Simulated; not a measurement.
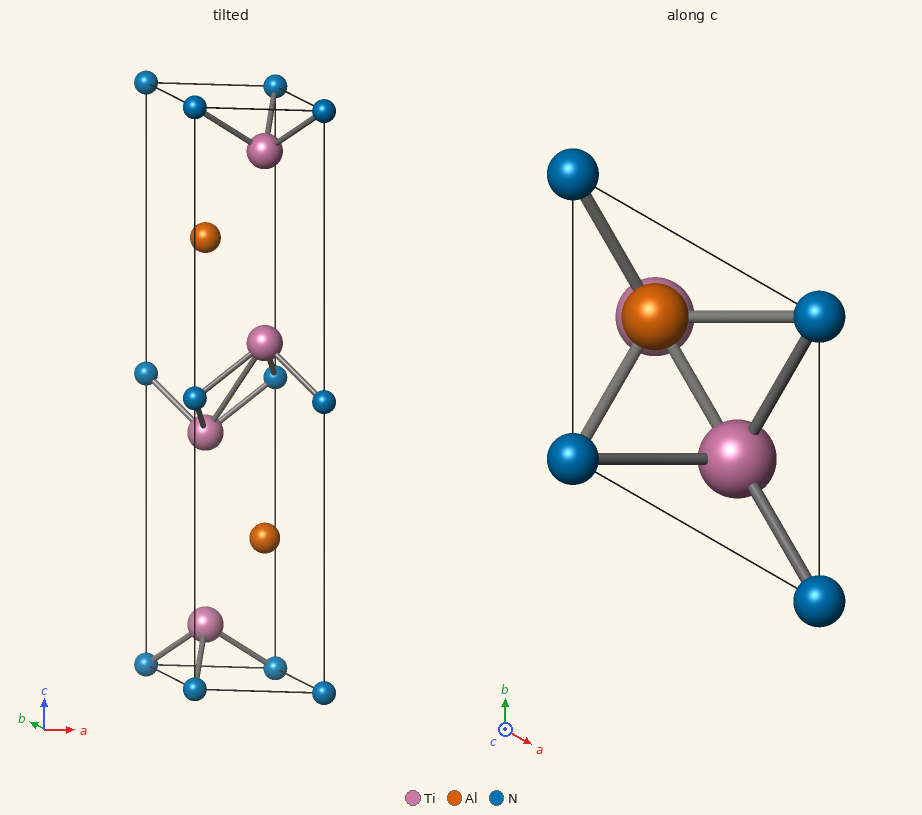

A ball-and-stick rendering, viewed slightly off an axis and along the c axis. Lines trace the edges of the conventional unit cell.

Question: Work out the formula from the picture.

Answer: Ti$_{2}$AlN. The cell holds 4 Ti, 2 Al, 2 N, counting shared atoms by their share.

Question: Lattice type?

Answer: Primitive hexagonal.

Question: What space-group symmetry does the structure have?

Answer: P6_3/mmc (No. 194), with Ti on 4f, Al on 2d and N on 2a.

Starting structure: a structure listed in the Materials Project. The picture shows the end point of a geometry optimisation with DFT PBE, scalar-relativistic, plane waves, PAW.

Time and hardware: the PBE cell relaxation behind this (8 atoms in its input) took 2.1 min of wall time on one thread of Arm Neoverse V1, with a peak memory of 0.5 GiB. The host was shared, and the program was a development build.
